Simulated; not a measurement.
Here is a crystal structure:

```cif
data_structure
_symmetry_space_group_name_H-M 'P 1'
_symmetry_Int_Tables_number 1
_cell_length_a 2.7935
_cell_length_b 8.0463
_cell_length_c 3.3824
_cell_angle_alpha 90.000
_cell_angle_beta 90.000
_cell_angle_gamma 90.000
_cell_volume 76.03
loop_
_atom_site_label
_atom_site_type_symbol
_atom_site_fract_x
_atom_site_fract_y
_atom_site_fract_z
_atom_site_occupancy
Ga1 Ga 0.50000 0.63414 0.25000 1
Ga2 Ga 0.00000 0.86586 0.75000 1
Ga3 Ga 0.00000 0.13414 0.25000 1
Ga4 Ga 0.50000 0.36586 0.75000 1
```

Question: What crystal do these data define?

Answer: The element is gallium. The symmetry is that of Cmcm (No. 63), on a base-centred orthorhombic lattice. The cell holds four atoms. Ga is linked to eight Ga at 2.74 to 2.88 Å. The bonds build a three-dimensional framework.

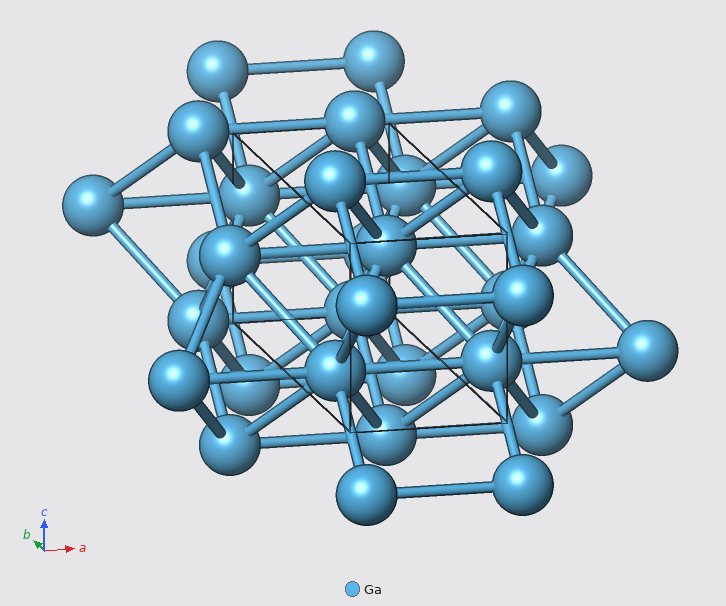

The crystal in a ball-and-stick representation, seen slightly off an axis. The frame is the conventional unit cell; atoms at its boundary are shown with their periodic copies. Bonded atoms from the next cells complete the picture. Colours: gallium blue.

Starting structure: a structure based on an entry of the Crystallography Open Database. It was relaxed at fixed volume with DFT PBEsol, scalar-relativistic, plane waves, PAW.

A run of the PBEsol fixed-volume relaxation behind this (2 atoms in its input) took 82 s of wall time on one thread of Arm Neoverse V1, with a peak memory of 0.61 GiB. The command was `dft run input.yaml --threads 1 --pin off --max-ram 2560MiB --backend cpu --events-out ev --progress --plain --runs-dir out`. The host was shared with other jobs. The program was a development build.
